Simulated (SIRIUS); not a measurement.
System: BaTiO3, space group R3m (No. 160), 5 atoms in the primitive cell.

Space group R3m:H (No. 160). a = 5.655 Å, b = 5.655 Å, c = 6.955 Å, α = 90.00°, β = 90.00°, γ = 120.00°
```tsv
atom	site	symmetry	x	y	z
Ba	3a	3m	0.0000	0.0000	0.0000
Ti	3a	3m	0.3333	0.6667	0.1512
O	9b	.m	0.4970	0.5030	0.0116
```

Computed with SIRIUS 7.12.0: PBE, all-electron FP-LAPW (ZORA valence), no spin polarisation, no spin-orbit coupling, 4×4×4 k mesh, Fermi-Dirac smearing of 0.05 eV.

What does the calculation give for the electronic structure? The path is Γ–L–B1.

A semiconductor. The gap along this path is 2.44 eV and indirect, from the valence-band top at B1 to the conduction-band bottom at Γ; the smallest direct gap is 2.79 eV, between Γ and L. The top valence level at B1 is a single band, not degenerate (spin aside). The next level lies only 0.01 eV lower. The top valence band spans 0.8 eV and the lowest conduction band 1.9 eV. The direct gaps are 4.38 eV at B1, 3.38 eV at L and 2.79 eV at Γ.

LDA, GGA and most meta-GGA functionals understate gaps. In reduced coordinates of the cell that was run, L is (0.5, 0, 0) and B1 is (0.5, 0.497, −0.497).

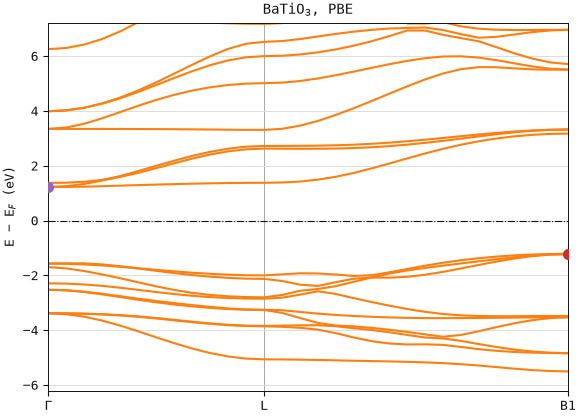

Band structure. Energies are counted from the Fermi level.

Timing: the PBE band structure behind this (5 atoms in its input) took 6.7 min of wall time on 2 threads of Arm Neoverse V2. The host was shared with other jobs.
